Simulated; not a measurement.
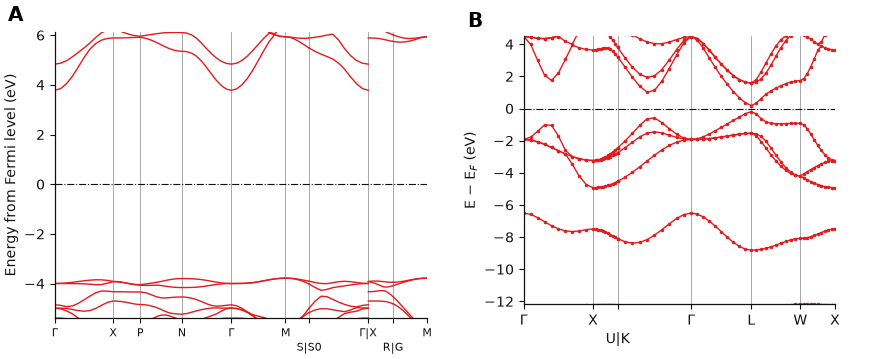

Two computed band structures (energies from the Fermi level, put mid-gap where there is a gap).

**Match each plot to its system.**
1. PbSe, space group Fm-3m (No. 225), 2 atoms in the cell, rocksalt type; PBE, the program
2. BPO4, space group I-4 (No. 82), 6 atoms in the cell; PBE, the program

A is 2 (BPO4: gap 7.6 eV, path Γ–X–P–N–Γ–M–S|S0–Γ|X–R|G–M); B is 1 (PbSe: gap 0.4 eV, path Γ–X–U|K–Γ–L–W–X).

Of two timed runs behind this (PBE band structure), the shorter took 1.8 s of wall time and the longer 6 s, on 2 to 4 threads of Arm Neoverse V1 or Intel Xeon Platinum 8259CL (Skylake/Cascade Lake). Shared hosts; development build.
